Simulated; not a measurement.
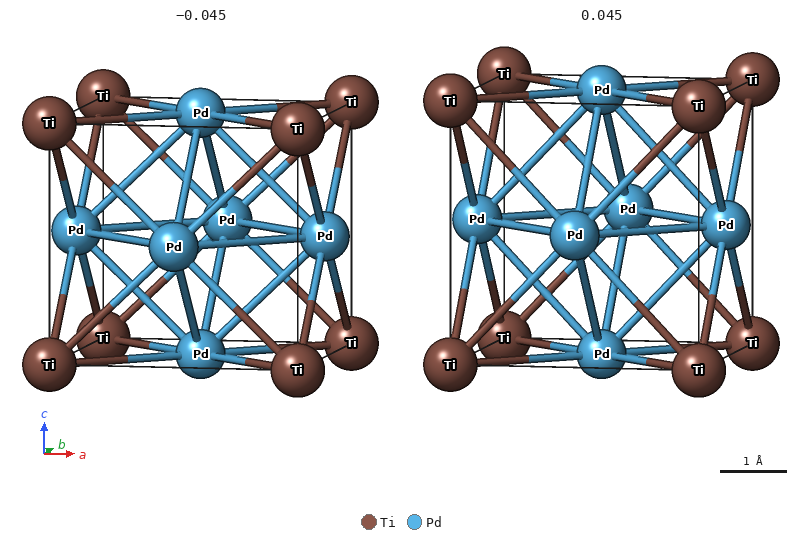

A crystal of TiPd$_{3}$ (set up in Pm-3m), under strain along c alone (the other axes held, atoms fixed by symmetry), with energies (extrapolated to zero smearing) counted from the relaxed crystal, which is the row at zero. The picture shows the first and the last member. The picture is a ball-and-stick view of the cell of the calculation, seen slightly off an axis.

Computed with an electronic-structure code: DFT PBEsol, scalar-relativistic, plane waves, PAW. Set-up: plane-wave cutoff 420 eV; k-point mesh 14 × 14 × 14; occupations gaussian; smearing width 0.1 eV; no spin polarisation.

```tsv
strain	energy (meV/atom)	a (Å)	c (Å)
−0.045	29.91	3.867	3.693
−0.03	12.89	3.867	3.751
−0.015	3.12	3.867	3.809
0.0	0.00	3.867	3.867
0.015	3.00	3.867	3.925
0.03	?	?	?
0.045	25.58	3.867	4.041
```

### Fill in the missing row.

A parabola through three neighbouring rows (0.0, 0.015, 0.045) gives, with Lagrange weights, (−0.3333)(0.00) + (1.0000)(3.00) + (0.3333)(25.58) = 11.53 meV/atom. The calculation gives 11.67 meV/atom (a = 3.867 Å, c = 3.983 Å). The estimate is 0.14 meV/atom too low. From the first member to the last: Pd–Pd 2.674 → 2.797 Å, Pd–Ti 2.674 → 2.797 Å.

The whole series:

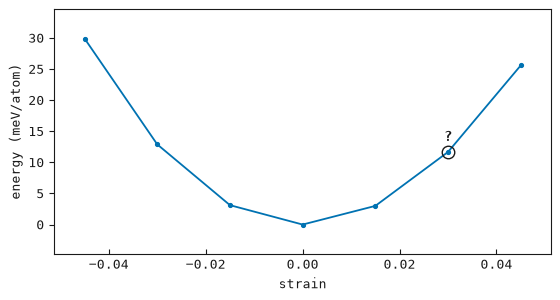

Whether another phase lies lower wasn't checked.

Time and hardware: 7 of the runs behind this (PBEsol single point; inputs of 4 atoms) took 9.6 to 33 s of wall time each (median 24 s), on one thread of Arm Neoverse V2. Launch command: `dft run input.yaml --threads 1 --pin off --max-ram 2560MiB --backend cpu --events-out ev --progress --plain --runs-dir out`. The hosts were shared, so the times are rough. The program was a development build.
